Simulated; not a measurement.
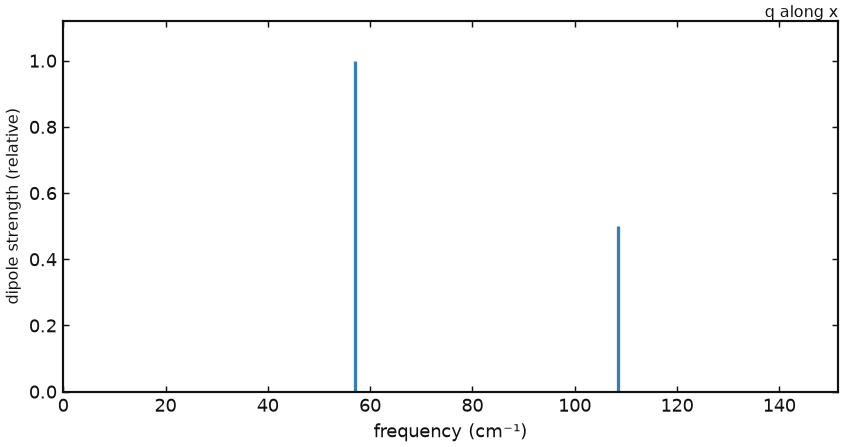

Plotted: polar optical modes, transverse and longitudinal, approaching the zone centre along x. The spectrum is scaled to its strongest line.

Calculation: optical phonons of an insulator on the approach to the zone centre along x, y and z with the field of polar modes, imaginary frequencies are negative; plane waves with PAW datasets. Level: PBE, no spin polarisation.

### For which of these solids was it computed?
A. CsH, Pm-3m (No. 221), 27.1 Å³/atom
B. TlBr, Fm-3m (No. 225), 36.9 Å³/atom
C. Li₂S, Fm-3m (No. 225), 15.8 Å³/atom

B, TlBr: strongest line at 57.1, highest clear line at 108.4 cm⁻¹. The others give: Li₂S, strongest line at 306.8, highest clear line at 442.9 cm⁻¹; CsH, strongest line at 335.8, highest clear line at 671.6 cm⁻¹.

For CsH, limits of the calculation: response not fully shown to be converged on the k mesh.

Cost: 3 timed runs behind this (PBE phonon) needed 25 s to 1.8 min of wall time each, on one thread of Arm Neoverse N1 (where recorded). Some hosts were shared, and the program was a development build.
